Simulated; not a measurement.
# From Zn to Cu

System: Zn (1 atom in the cell).
Method of run 1: DFT PBEsol, scalar-relativistic, plane waves, PAW, no spin polarisation.
System of run 2: Cu (I4/mmm, 1 atom in the cell).

On run 1: The structure was made by swapping elements on the sites of another compound; it need not be a known phase. On run 2: The structure derives from a Materials Project entry. Text and figures count atoms from 1; the logs count them from 0 in places.

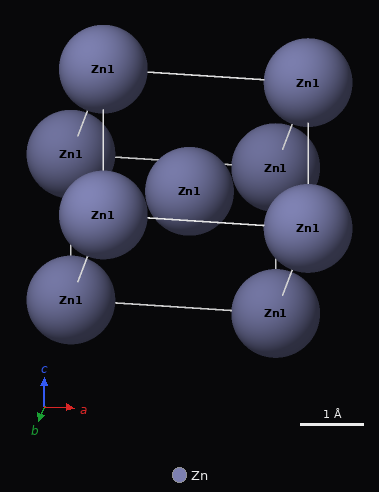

The structure as given in the input (spheres-only view of the cell 2 times as large as that of the calculation, set on its symmetry axes, seen at an oblique angle; atoms are numbered from 1 in the order of the input). An atom can appear more than once, as a periodic image.

### Input file, run 1
```yaml
crystal:
  lattice:
    - [-1.6714265643, 1.6714265643, 1.2922658694]
    - [1.6714265643, -1.6714265643, 1.2922658694]
    - [1.6714265643, 1.6714265643, -1.2922658694]
  atoms:
    - { symbol: Zn, position: [0.0, 0.0, 0.0] }
basis:
  ecutwfc: 420
kpoints:
  mp_grid: { grid: [20, 20, 20] }
hamiltonian:
  xc: pbesol
scf:
  occupations: { method: gaussian, width: 0.1 }
output:
  forces: true
  stress: true
  eigenvalues: true
relax:
  adjacent_minimum: "off"
  f_tol: 0.01
  max_steps: 60
  cell: { stress_tol: 0.1 }
```

Command:
```bash
dft run input.yaml --threads 1 --pin off --max-ram 2560MiB --backend cpu --events-out ev --progress --plain --runs-dir out
```

Hardware: 1 thread of Intel Xeon (Granite Rapids), 192 GiB of memory available, shared host.

### Output, shortened to warnings, some set-up lines, iterations and results (run 1)
```
Basis set: ecut = 420 eV, 289 PW (Γ), exchange–correlation on 40×40×40 points (8 copies of the dense FFT grid, shifted against one another)
Symmetry: 16 space group operations
k-points: 641 of 8000
Initial density: superposition of atomic densities (neutral atoms: chi_scale 0, normalization atom), corrected by the library's trained network
[...]
SCF iter   1: F=—  HF=-3280.880151 eV  |F-HF|=—  |Δ(HF+E_count)|=         —  Δρ=4.11e-3  dr2=1.43e-3  ethr=1.77e-3  ⟨swp⟩=4.9  Hψ=41388  notcnv=0
SCF iter   2: F=—  HF=-3280.879686 eV  |F-HF|=—  |Δ(HF+E_count)|=   4.66e-4  Δρ=1.73e-3  dr2=2.41e-4  ethr=1.19e-5  ⟨swp⟩=2.1  Hψ=15667  notcnv=0  defer=8
SCF iter   3: F=—  HF=-3280.879530 eV  |F-HF|=—  |Δ(HF+E_count)|=   1.56e-4  Δρ=5.67e-4  dr2=2.95e-5  ethr=2.01e-6  ⟨swp⟩=2.0  Hψ=10038  notcnv=0  defer=8
SCF iter   4: F=—  HF=-3280.879526 eV  |F-HF|=—  |Δ(HF+E_count)|=   4.05e-6  Δρ=8.27e-5  dr2=5.85e-7  ethr=2.45e-7  ⟨swp⟩=2.3  Hψ=10094  notcnv=0  defer=8
SCF iter   5: F=-3280.879526 eV  HF=-3280.879526 eV  |F-HF|=6.04e-10  |Δ(HF+E_count)|=   1.20e-7  Δρ=1.88e-5  dr2=2.62e-8  ethr=4.88e-9  ⟨swp⟩=2.0  Hψ=9608  notcnv=0  defer=8
[... 21 lines ...]
SCF iter   2: F=—  HF=-3280.880269 eV  |F-HF|=—  |Δ(HF+E_count)|=   1.02e-6  Δρ=1.17e-5  dr2=5.21e-9  ethr=1.25e-10  ⟨swp⟩=2.4  Hψ=10458  notcnv=0
SCF iter   3: F=—  HF=-3280.880269 eV  |F-HF|=—  |Δ(HF+E_count)|=   5.59e-9  Δρ=4.59e-6  dr2=1.71e-9  ethr=4.34e-11  ⟨swp⟩=2.1  Hψ=9990  notcnv=0
SCF iter   4: F=-3280.880269 eV  HF=-3280.880269 eV  |F-HF|=9.09e-13  |Δ(HF+E_count)|=  8.67e-10  Δρ=3.99e-7  dr2=9.60e-12  ethr=1.00e-12  ⟨swp⟩=3.8  Hψ=28409  notcnv=0
SCF 5 converged in 4 iterations: F = -3280.880269 eV  dr2 = 9.60e-12
relax step   5: F+E_penalty+E_count = -3280.88026942 eV  Δ(F+E_penalty+E_count) = -4.017e-5 eV  max|allowed force component| = 0.000e0 eV/Å  Δτ_max = 0.0000 Å  P = -0.020 GPa …
basis re-selected at this cell: Δ(F+E_penalty+E_count) = -4.017e-5 eV, ΔP = +0.005 GPa vs the last step (what re-selecting the basis moved, of the pressure what is left beyond the Pulay correction that the steps carried, after the strain that the cell walked since its last selection, with what the …
SCF converged after 4 iterations
Free energy (F): -3280.880269 eV
Harris-Foulkes:  -3280.880269 eV  (|F-HF|=9.09e-13)
Internal energy: -3280.879312 eV  (E = F + TS)
E sigma→0 (E₀):  -3280.879791 eV
Entropy (-TS):   -0.000958 eV (-0.958 meV/atom)
Fermi energy:    11.494266 eV
--- Per-component energies (eV) ---
  E_band       = 54.211267
  E_kinetic    = 131.711892
  E_local      = -1508.943286  (includes V_loc(G=0)·N_el)
  E_nonlocal   = 611.294893
  E_hartree    = 631.919245
  E_xc         = -136.718676
  E_vxc        = -53.810278  (∫ρ·V_xc dr)
  E_paw        = -1787.182532  (= ΣΔE_a)
  E_vpaw       = -389.880135  (= ΣTr[D̂ρ^β])
  E_aug_tail   = -0.000327  (compensation charges beyond the density's cutoff)
  E_ewald      = -1223.757875
  E_core_change = 0.797355  (= ΣΔE_core)
  E_smearing   = -0.000958  (= −TS)
  E_closure    = -0.000000  (closes the sum)
  Σ components = -3280.880269   (vs F -3280.880269, Δ=0.00e0)
--- Forces (eV/Å), atoms counted from 1 ---
  atom   1  Zn     0.00000000     0.00000000     0.00000000
  max |Σ_I F_I| component: 4.93e-32 eV/Å
--- Stress (GPa, compression-positive) ---
       -0.054577       0.000000      -0.000000
        0.000000      -0.054577      -0.000000
        0.000000       0.000000       0.049614
  P = ⅓ Tr σ = -0.0198 GPa (-0.198 kbar)
--- Relaxed structure (4 steps of the walk, 4 accepted, 1 SCFs on fresh bases) ---
  F+E_penalty+E_count = -3280.88026942 eV   max|allowed force component| = 0.000e0 eV/Å   (the final SCF, on the basis selected at the relaxed cell)
  cell:  # Å, volume = 14.4871 Å³
    - [-1.6813086166301576, 1.6813086166301576, 1.2812316331571592]
    - [1.6813086166301576, -1.6813086166301576, 1.2812316331571592]
    - [1.6813086166301576, 1.6813086166301576, -1.2812316331571592]
  atoms:
    - { symbol: Zn, position: [0.0, 0.0, 0.0] }
```

For run 2 the input was changed thus:
```diff
-    - [-1.6714265643, 1.6714265643, 1.2922658694]
-    - [1.6714265643, -1.6714265643, 1.2922658694]
-    - [1.6714265643, 1.6714265643, -1.2922658694]
+    - [-1.44279332, 1.44279332, 1.37608145]
+    - [1.44279332, -1.44279332, 1.37608145]
+    - [1.44279332, 1.44279332, -1.37608145]
-    - { symbol: Zn, position: [0.0, 0.0, 0.0] }
+    - { symbol: Cu, position: [0.0, 0.0, 0.0] }
-  f_tol: 0.01
-  max_steps: 60
-  cell: { stress_tol: 0.1 }
+  f_tol: 0.005
+  max_steps: 80
+  cell: { stress_tol: 0.05 }
```

Predict how the results change.

The total energies belong to different systems, so their difference says nothing on which is more stable or more accurate. The volume per atom goes from 14.49 to 11.36 Å³. The SCF takes 38 iterations over all geometry steps against 21.

### Output, shortened to warnings, some set-up lines, iterations and results (run 2)
```
Basis set: ecut = 420 eV, 225 PW (Γ), exchange–correlation on 36×36×36 points (8 copies of the dense FFT grid, shifted against one another)
Symmetry: 16 space group operations
k-points: 641 of 8000
Initial density: superposition of atomic densities (neutral atoms: chi_scale 0, normalization atom), corrected by the library's trained network
[...]
SCF iter   1: F=—  HF=-6588.739666 eV  |F-HF|=—  |Δ(HF+E_count)|=         —  Δρ=2.20e-2  dr2=2.88e-2  ethr=1.77e-3  ⟨swp⟩=5.4  Hψ=44940  notcnv=0
SCF iter   2: F=—  HF=-6588.733050 eV  |F-HF|=—  |Δ(HF+E_count)|=   6.62e-3  Δρ=9.27e-4  dr2=3.34e-5  ethr=1.51e-4  ⟨swp⟩=2.9  Hψ=19436  notcnv=0  defer=251
SCF iter   3: F=—  HF=-6588.733050 eV  |F-HF|=—  |Δ(HF+E_count)|=   2.40e-7  Δρ=1.06e-3  dr2=5.25e-5  ethr=1.76e-7  ⟨swp⟩=2.0  Hψ=14843  notcnv=0  defer=251
SCF iter   4: F=—  HF=-6588.733082 eV  |F-HF|=—  |Δ(HF+E_count)|=   3.20e-5  Δρ=1.04e-4  dr2=5.03e-7  ethr=1.76e-7  ⟨swp⟩=1.0  Hψ=8711  notcnv=0  defer=251
SCF iter   5: F=-6588.733082 eV  HF=-6588.733082 eV  |F-HF|=6.58e-10  |Δ(HF+E_count)|=   1.97e-8  Δρ=5.27e-6  dr2=1.44e-9  ethr=2.65e-9  ⟨swp⟩=1.5  Hψ=10738  notcnv=0  …
[... 40 lines ...]
SCF iter   6: F=-6588.733700 eV  HF=-6588.733700 eV  |F-HF|=0.00e0  |Δ(HF+E_count)|=    0.00e0  Δρ=1.83e-9  dr2=1.08e-16  ethr=1.00e-12  ⟨swp⟩=1.0  Hψ=8974  notcnv=0
SCF iter   7: F=-6588.733700 eV  HF=-6588.733700 eV  |F-HF|=9.09e-13  |Δ(HF+E_count)|=  1.82e-12  Δρ=1.57e-10  dr2=8.78e-19  ethr=1.00e-12  ⟨swp⟩=1.0  Hψ=8974  notcnv=0
SCF iter   8: F=-6588.733700 eV  HF=-6588.733700 eV  |F-HF|=9.09e-13  |Δ(HF+E_count)|=  1.82e-12  Δρ=1.89e-11  dr2=6.35e-21  ethr=1.00e-12  ⟨swp⟩=1.6  Hψ=22481  notcnv=0
SCF 6 converged in 8 iterations: F = -6588.733700 eV  dr2 = 6.35e-21
relax step   6: F+E_penalty+E_count = -6588.73369953 eV  Δ(F+E_penalty+E_count) = +7.411e-5 eV  max|allowed force component| = 0.000e0 eV/Å  Δτ_max = 0.0000 Å  P = +0.010 GPa …
basis re-selected at this cell: Δ(F+E_penalty+E_count) = +7.411e-5 eV, ΔP = +0.007 GPa vs the last step (what re-selecting the basis moved, of the pressure what is left beyond the Pulay correction that the steps carried, after the strain that the cell walked since its last selection, with what the …
SCF converged after 8 iterations
Free energy (F): -6588.733700 eV
Harris-Foulkes:  -6588.733700 eV  (|F-HF|=9.09e-13)
Internal energy: -6588.731574 eV  (E = F + TS)
E sigma→0 (E₀):  -6588.732637 eV
Entropy (-TS):   -0.002125 eV (-2.125 meV/atom)
Fermi energy:    17.442827 eV
--- Per-component energies (eV) ---
  E_band       = -347.160652
  E_kinetic    = 300.593425
  E_local      = -3977.802783  (includes V_loc(G=0)·N_el)
  E_nonlocal   = 391.225392
  E_hartree    = 1751.656872
  E_xc         = -89.351532
  E_vxc        = -115.823076  (∫ρ·V_xc dr)
  E_paw        = -1625.931241  (= ΣΔE_a)
  E_vpaw       = -448.667587  (= ΣTr[D̂ρ^β])
  E_aug_tail   = 0.000234  (compensation charges beyond the density's cutoff)
  E_ewald      = -3339.328144
  E_core_change = 0.206202  (= ΣΔE_core)
  E_smearing   = -0.002125  (= −TS)
  E_closure    = 0.000000  (closes the sum)
  Σ components = -6588.733700   (vs F -6588.733700, Δ=0.00e0)
--- Forces (eV/Å), atoms counted from 1 ---
  atom   1  Cu    -0.00000000     0.00000000     0.00000000
  max |Σ_I F_I| component: 1.11e-31 eV/Å
--- Stress (GPa, compression-positive) ---
        0.021942       0.000000       0.000000
        0.000000       0.021942       0.000000
       -0.000000       0.000000      -0.014077
  P = ⅓ Tr σ = 0.0099 GPa (0.099 kbar)
--- Relaxed structure (5 steps of the walk, 5 accepted, 1 SCFs on fresh bases) ---
  F+E_penalty+E_count = -6588.73369953 eV   max|allowed force component| = 0.000e0 eV/Å   (the final SCF, on the basis selected at the relaxed cell)
  cell:  # Å, volume = 11.3604 Å³
    - [-1.4450917292416052, 1.4450917292416052, 1.3600072004793065]
    - [1.4450917292416052, -1.4450917292416052, 1.3600072004793065]
    - [1.4450917292416052, 1.4450917292416052, -1.3600072004793065]
  atoms:
    - { symbol: Cu, position: [0.0, 0.0, 0.0] }
```

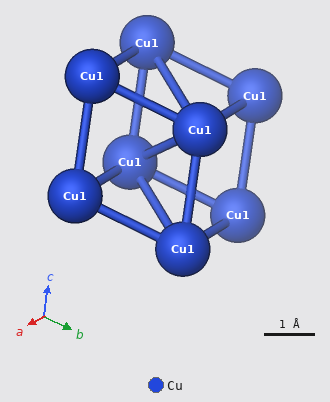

The input structure of run 2 (ball-and-stick view of the cell of the calculation, seen slightly off an axis; atoms are numbered from 1 in the order of the input). An atom can appear more than once, as a periodic image.

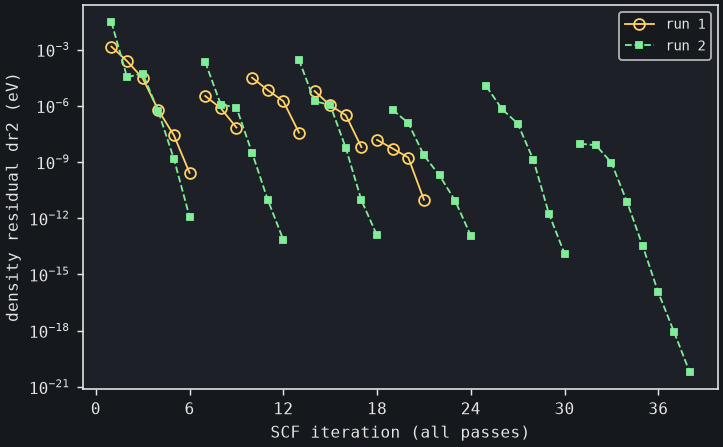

Convergence of the two runs: density residual dr2 against the SCF iteration. A break in a curve parts two SCF passes. Run 1 takes 21 iterations in all, and run 2 takes 38.

### The two runs side by side

| quantity | run 1 | run 2 |
| --- | --- | --- |
| outcome | converged | converged |
| free energy per atom (eV) | −3280.8803 | −6588.7337 |
| energy per atom, smearing taken to zero (eV) | −3280.8798 | −6588.7326 |
| gap on the mesh (eV) | 0.00 | 0.00 |
| pressure (GPa) | −0.02 | 0.01 |
| volume per atom (Å³) | 14.49 | 11.36 |
| largest force (eV/Å) | 0.000 | 0.000 |
| SCF iterations | 21 | 38 |
| irreducible k-points | 641 | 641 |
| wall time (shared host) | 17 s | 20 s |
